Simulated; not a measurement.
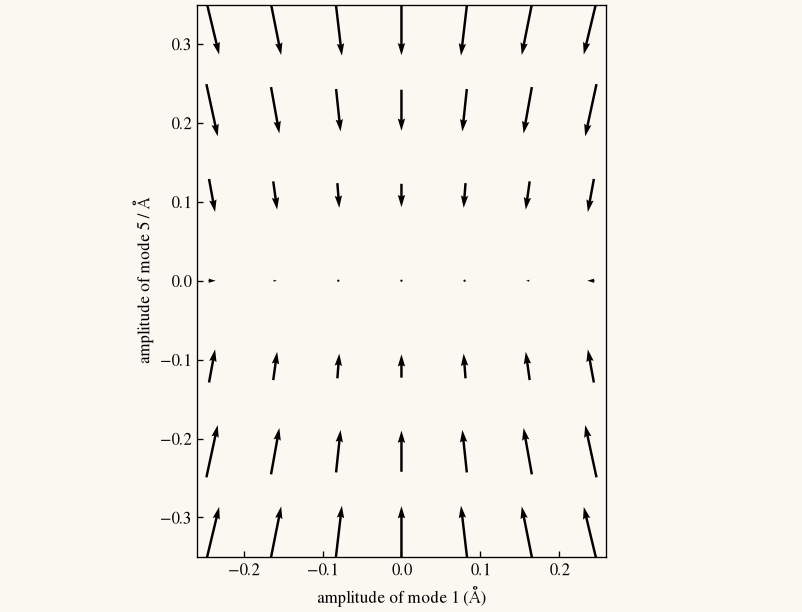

GaSb (Immm, No. 71; 2 atoms in the cell). The energy is mapped over two normal modes frozen in (zone-centre modes of the 2-atom cell of this scan). First axis: amplitude of mode 1 (20i cm⁻¹), largest displacement. Second axis: amplitude of mode 5 (84 cm⁻¹), largest displacement. Nothing is relaxed (the cell and all other modes fixed). Grid: 7 × 7 points; 16 points were computed and 33 follow by symmetry. Points are written as (first, second). These are results of an electronic-structure code, DFT PBE, scalar-relativistic, plane waves, PAW, not measurements. Settings: cutoff 420 eV, k-mesh 16×16×16, gaussian smearing 0.15 eV, no spin polarisation.

In the figure: arrows along the force (downhill), their lengths compressed.

> The arrows alone are given. Where are the wells?

The arrows converge at about (−0.12 Å, 0.000 Å); about (0.12 Å, 0.00 Å) (read from the interpolated surface).

The energy map of the same scan:

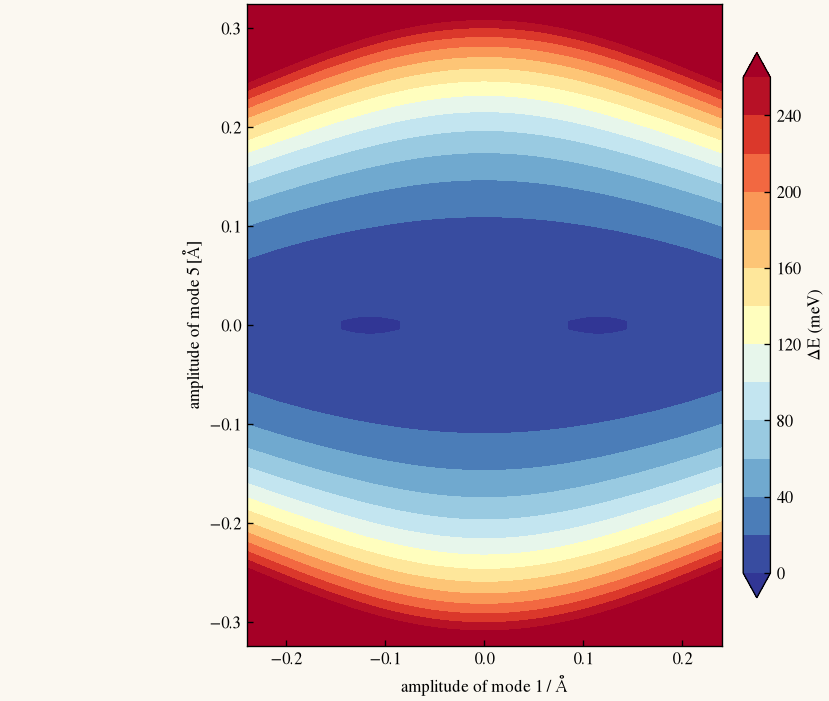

Energies are in meV, from the lowest grid point; between grid points the surface is interpolated.

PAW datasets: the set soft_1.

Timing: the run behind this (2 atoms in its input) took 19 min of wall time on 2 threads of Arm Neoverse N1. Launch command: `dft run input.yaml --threads 2 --pin off --max-ram 4096MiB --backend cpu --events-out ev --progress --plain --runs-dir out`. The host was shared with other jobs. The program was a development build.
